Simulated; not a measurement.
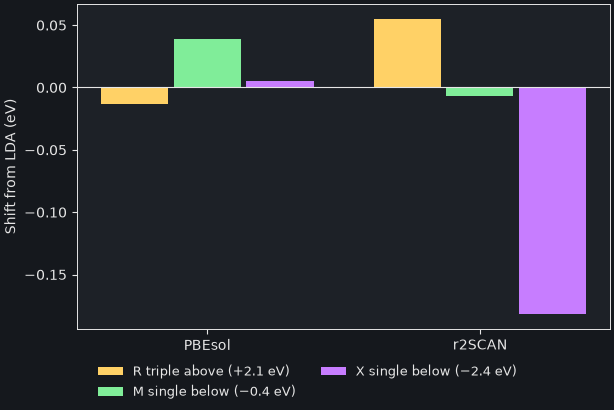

Levels near the Fermi level of CsCl-type MgAu, space group Pm-3m (No. 221), 2 atoms in the cell (cubic a = 3.259 Å), a metal, by three methods on one cell, as shifts from LDA. Each level is counted from the Fermi level of its run and named by k point, degeneracy (spin aside) and side; the legend gives its LDA energy.

Q: Which method departs most from LDA, and how?

A: r2SCAN: it moves R triple above by +0.06 eV, M single below by −0.01 eV and X single below by −0.18 eV. At these levels the other method stays within 0.04 eV of LDA.

```
method  R triple above (eV)  M single below (eV)  X single below (eV)
   LDA                 2.15                −0.45                −2.36
PBEsol                 2.13                −0.41                −2.35
r2SCAN                 2.20                −0.46                −2.54
```

Settings. LDA: all-electron LAPW, 8×8×8 k mesh, Fermi-Dirac smearing of 0.05 eV. PBEsol: all-electron LAPW, 8×8×8 k mesh, Fermi-Dirac smearing of 0.05 eV. r2SCAN: all-electron LAPW, 8×8×8 k mesh, Fermi-Dirac smearing of 0.05 eV. No run carries moments or holds spin-orbit coupling.

Spin-orbit coupling is left out, which matters for Au. The Fermi levels are those of this mesh and smearing.

Wall-clock times with 2 atoms in the input: LDA band structure, 11 s; PBEsol band structure, 11 s; r2SCAN band structure, 13 s. They ran on one thread of Arm Neoverse V1. Launch command: `dft run input.yaml --threads 1 --pin off --max-ram 3072MiB --backend cpu --events-out ev --progress --plain --runs-dir out`. The times give a sense of scale, and aren't a controlled comparison. The hosts were shared, and the program was a development build.
